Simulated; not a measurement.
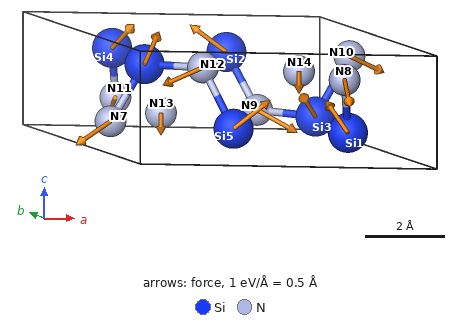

Starting geometry of a crystal of Si$_{3}$N$_{4}$ (built on the measured structure type) with the computed forces as orange arrows. The picture is a ball-and-stick view of the cell of the calculation, seen slightly off an axis.

Level of theory: DFT, PBE-D3(BJ), plane waves, PAW. Settings: plane-wave cutoff 420 eV; k-point mesh 6 × 6 × 8; occupations fermi dirac; smearing width 0.02 eV; no spin polarisation; cell and atoms relaxed; force threshold 0.005 eV/Å.

What follows when this structure is relaxed?

Answer. It isn't relaxed: the largest force vector, on N atoms, is 2.48 eV/Å. The final displacements have little in common with the starting forces (cosine between the two patterns 0.23). The largest moves relative to the cell, 1.19 Å, are those of N atoms. By element the largest moves are N 1.19 Å, Si 0.22 Å. The drawn cell changes as follows: a = b 7.595 → 7.619 Å (+0.3 %), c 2.902 → 2.911 Å (+0.3 %); the volume changes by +0.9 %. Near-neighbour distances that change, for instance: N–Si 2.287 → 3.388 Å, N–Si 2.229 → 1.732 Å, N–Si 1.699 → 1.739 Å, N–Si 1.772 → 1.739 Å. New near contacts form: N–Si (2.23 → 1.73 Å). Bond angles that change, for instance: Si–N–Si 125.4° → 123.1°, Si–N–Si 120.9° → 123.1°. The space group (tolerance 0.01 Å) goes from P6_3 (No. 173) to P6_3/m (No. 176). Over 12 accepted moves (13 points after the start) the energy falls by 715 meV per atom. Largest force component: 2.2 eV/Å at the start, 0.0006 eV/Å at the end. The pressure goes from −6.36 to 0.04 GPa. The SCF was repeated once at an unchanged geometry on a basis and grid sized afresh for the cell, which shifted the energy by 0.3 meV per atom at most. The run took 90 s on 1 × NVIDIA H100 80GB HBM3 with 2 threads of AMD EPYC 7R13 Processor (Zen 3) (shared host), peak memory 1.3 GiB.
